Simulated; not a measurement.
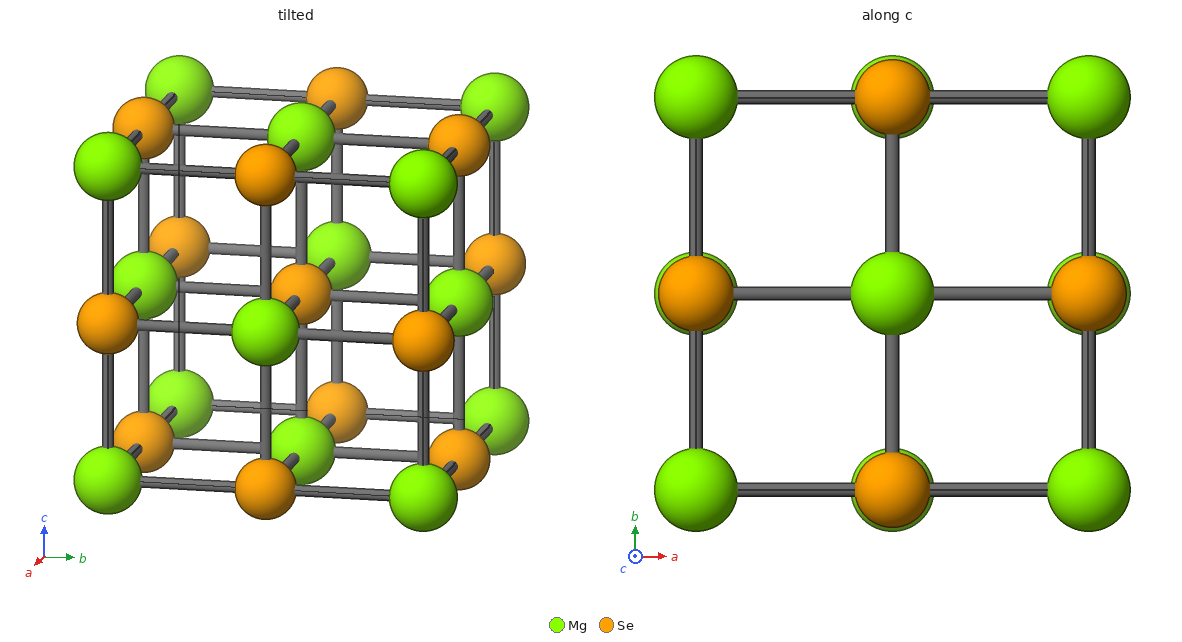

Shown here is a ball-and-stick view of the crystal, taken slightly off an axis and along the c axis. The outline marks the conventional unit cell.

MgSe, rock salt (NaCl type), space group Fm-3m (No. 225), a = 5.473 Å, b = 5.473 Å, c = 5.473 Å, α = 90.00°, β = 90.00°, γ = 90.00°. It goes back to a structure as deposited in the Crystallography Open Database. Earlier steps of the study may have refined or changed the cell and positions. A calculation with the program used it as input.

This one geometry was computed with an electronic-structure code (DFT, plane waves, PAW) at six levels of theory: r2SCAN0, PBE, r2SCAN, LDA, PBE with spin-orbit coupling and HSE06. It was relaxed beforehand with r2SCAN.

### Which level gives the highest pressure at this volume, and what does that say about its equilibrium volume?

Highest: PBE (1.2 GPa) and PBE with spin-orbit coupling (1.2 GPa), which points to the largest equilibrium volume. Lowest, with the smallest volume: LDA (-2.8 GPa). Levels within 0.5 GPa of each other can't be told apart.

### How does the band gap change with the level of theory?

LDA: a gap of 1.64 eV, indirect; PBE with spin-orbit coupling: a gap of 1.67 eV, indirect; PBE: a gap of 1.80 eV, indirect; r2SCAN: a gap of 2.48 eV, indirect; HSE06: a gap of 2.66 eV, indirect; r2SCAN0: a gap of 3.79 eV, indirect.

### Collect the results in a table.

| level | cutoff (eV) | k-mesh of the run's cell | gap (eV) | pressure (GPa) |
| --- | --- | --- | --- | --- |
| r2SCAN0 | 500 | 6×6×6 | 3.79 | -0.7 |
| PBE | 420 | 8×8×8 | 1.80 | 1.2 |
| r2SCAN | 500 | 8×8×8 | 2.48 | 0.0 |
| LDA | 420 | 8×8×8 | 1.64 | -2.8 |
| PBE with spin-orbit coupling | 420 | 8×8×8 | 1.67 | 1.2 |
| HSE06 | 420 | 6×6×6 | 2.66 | -0.2 |

Gaps are taken on the k-mesh, the band path or extra points of each run.

Cost: 6 timed runs behind this (inputs of 2 atoms) took 1.8 s to 1.8 min of wall time each (median 7.3 s), on 2 threads of Arm Neoverse N1. Among them: LDA single point, 1.8 s; PBE band structure, 2.4 s; r2SCAN single point, 3.9 s; HSE06 single point, 95 s; r2SCAN0 single point, 1.8 min. Launch command: `dft run input.yaml --threads 2 --pin off --max-ram 2211MiB --backend cpu --events-out ev --progress --plain --runs-dir out`. The times give a sense of scale, and aren't a controlled comparison. The hosts were shared with other jobs. The program was a development build.
